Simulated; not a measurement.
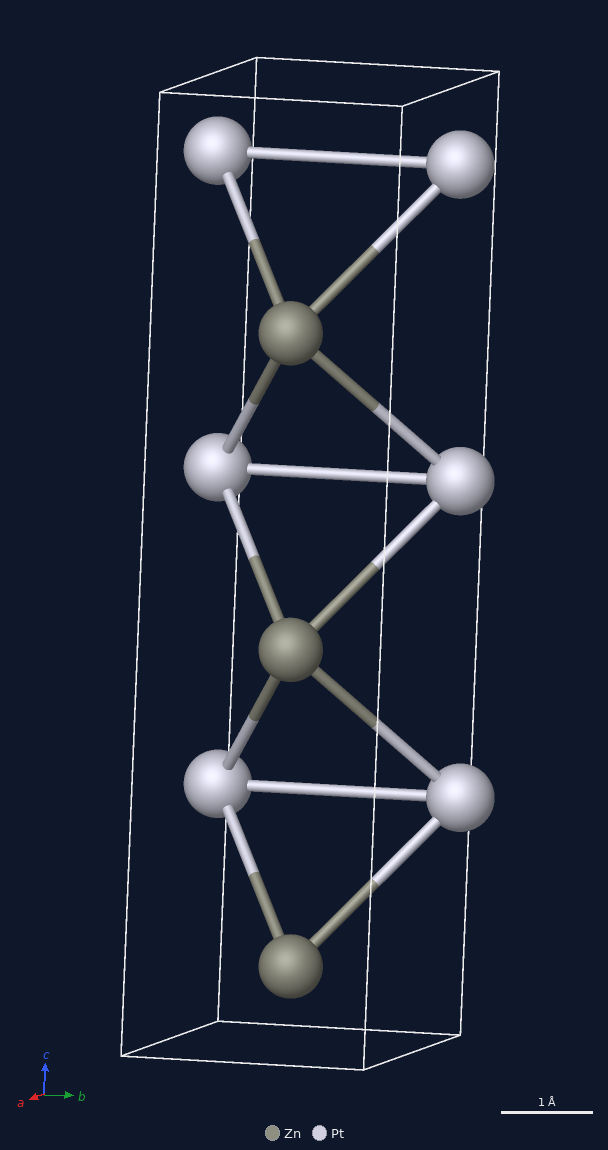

We look at a ball-and-stick model of the crystal slightly off an axis. The wireframe shows the conventional unit cell.

Counted as bonded: Pt–Pt up to 3.08 Å, Pt–Zn up to 3.01 Å, Zn–Zn up to 2.98 Å (cut-off distances).

### What composition does the cell have?

ZnPt. The cell holds 3 Zn, 3 Pt, counting shared atoms by their share.

### What are the crystal system and the lattice centring?

Primitive monoclinic.

### Give the space group.

Pm (No. 6).

### What kind of network do the bonds form?

The bonds build a three-dimensional framework.

The structure was taken from a structure as deposited in the Crystallography Open Database. The cell was then strained or its atoms displaced on purpose. A calculation with the program used it as input.

At this level of theory the cell isn't at rest (compressed, at 7 GPa and force components up to 3.9 eV/Å), so its distances can differ from those at equilibrium, the more so the softer the solid.

The PBE single point behind this (6 atoms in its input) took 2.6 min (wall time) on 2 threads of Arm Neoverse V1, with a peak memory of 2.2 GiB. The host was shared with other jobs. The program was a development build.
